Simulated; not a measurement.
```
Gd Ti O
1.0
     5.65319    1.88440   -4.77915
    -1.88440    5.65319    4.77915
     1.88440   -5.65319    4.77915
Gd Ti O
1 9 20
Direct
  0.40000 0.80000 0.60000
  0.60566 0.21167 0.40608
  0.00559 0.99392 0.99958
  0.79441 0.59399 0.18833
  0.19434 0.40042 0.80601
  0.09610 0.43913 0.14306
  0.30393 0.85697 0.96087
  0.70390 0.64696 0.54303
  0.49607 0.25694 0.75304
  0.90000 0.05000 0.35000
  0.06680 0.61492 0.33427
  0.30448 0.06607 0.16308
  0.73320 0.86747 0.74812
  0.49552 0.45859 0.96159
  0.90000 0.26284 0.56284
  0.97985 0.19024 0.19176
  0.18743 0.60484 0.01444
  0.61257 0.42701 0.61741
  0.40000 0.03513 0.83513
  0.82015 0.81190 0.41039
  0.10299 0.23692 0.94141
  0.31935 0.65188 0.78508
  0.69701 0.43841 0.33393
  0.48065 0.06573 0.53253
  0.90000 0.83716 0.13716
  0.40000 0.56487 0.36487
  0.60152 0.98961 0.20976
  0.00960 0.78259 0.79516
  0.79040 0.38556 0.97299
  0.19848 0.20824 0.58810
```

Spin-polarised.

Level of theory: DFT PBEsol, scalar-relativistic, plane waves, PAW.

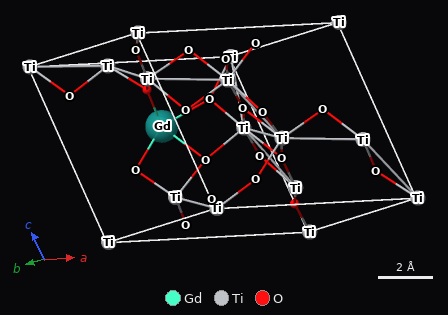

GdTi$_{9}$O$_{20}$ (cell charge −1, with a compensating background) (cell with a defect). Isosurface of the spin density (up minus down) at +2 e/Å³ (teal), seen at an oblique angle. Sticks mark near contacts.

Q: Which atoms carry the moments, and with what signs?

A: The largest spin moments sit on Gd: +6.7 μB in one cell of 30 atoms: a single local moment. The cell of the calculation (30 atoms) carries 7.0 μB of net spin moment.

Run time: the PBEsol relaxation behind this (30 atoms in its input) needed 58 s on 8 threads of Arm Neoverse V1, with a peak memory of 1.8 GiB. Launch command: `dft run input.yaml --threads 8 --pin off --max-ram 16384MiB --backend cpu --events-out ev --progress --plain --runs-dir out`. The host was shared, and the program was a development build.
